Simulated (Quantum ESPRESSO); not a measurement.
System: La₂O₃ (space group P-62m).

Computed with Quantum ESPRESSO 7.5: plane-wave DFT, no spin polarisation; energies at scaled volumes of the given cell, shape and fractions fixed, counted from the fit's minimum, third-order Birch-Murnaghan fit. All runs: no spin polarisation.

- k mesh: 5×5×8
- occupations: Fermi–Dirac
- smearing width: 0.05 eV

Settings that differ: PBEsol: density cutoff 4900 eV, wave cutoff 612 eV, potentials GBRV-1.5-PBEsol; PBE: density cutoff 5990 eV, wave cutoff 748 eV, potentials SSSP-1.3-efficiency-PBE; LDA: density cutoff 4900 eV, wave cutoff 612 eV, potentials GBRV-1.5-LDA.

Predict the pressure against volume, with one curve for each functional. The cases: PBEsol; PBE; LDA.

The fitted equilibrium volumes, smallest first, are LDA 21.812, PBEsol 22.263, PBE 23.028 Å³/atom. The fitted bulk moduli, smallest first, are PBE 92.9, PBEsol 101.0, LDA 107.5 GPa. For PBEsol, the pressure falls from 6.04 GPa at volume 21.10 Å³/atom to −5.85 GPa at 23.79 Å³/atom, and changes sign near 22.26 Å³/atom. For PBE, the pressure falls from 9.72 GPa at volume 21.10 Å³/atom to −2.91 GPa at 23.79 Å³/atom, and changes sign near 23.01 Å³/atom.

PBEsol:
```tsv
volume (Å³/atom)	pressure (GPa)
21.10	6.04
21.55	3.49
22.00	1.20
22.45	-0.85
22.89	-2.70
23.34	-4.36
23.79	-5.85
```

PBE:
```tsv
volume (Å³/atom)	pressure (GPa)
21.10	9.72
21.55	7.03
22.00	4.61
22.45	2.43
22.89	0.46
23.34	-1.32
23.79	-2.91
```

LDA:
```tsv
volume (Å³/atom)	pressure (GPa)
21.10	3.75
21.55	1.26
22.00	-0.97
22.45	-2.97
22.89	-4.76
23.34	-6.37
23.79	-7.81
```

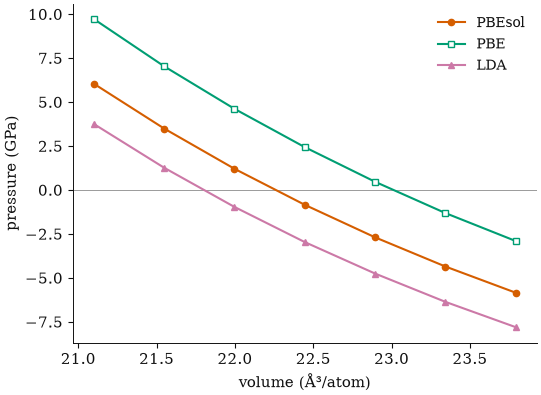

Limits of the calculation: shape and atomic fractions are frozen while scaling, which makes layered, chain and framework solids too stiff.

Wall times with 5 atoms in the input: PBEsol single point (7 runs), 56 to 70 s each; LDA single point (7 runs), 62 to 76 s each; PBE single point (7 runs), 2.3 to 3.5 min each; PBEsol equation of state, 7.7 min; LDA equation of state, 7.9 min; PBE equation of state, 20 min. They ran on 2 MPI ranks of Intel Xeon Platinum 8375C (Ice Lake). Launch command: `OMP_NUM_THREADS=1 mpirun -n 2 pw.x -nk 2 -in pw.in > pw.out`. The times give a sense of scale, and aren't a controlled comparison. The hosts were shared, so the times are rough.
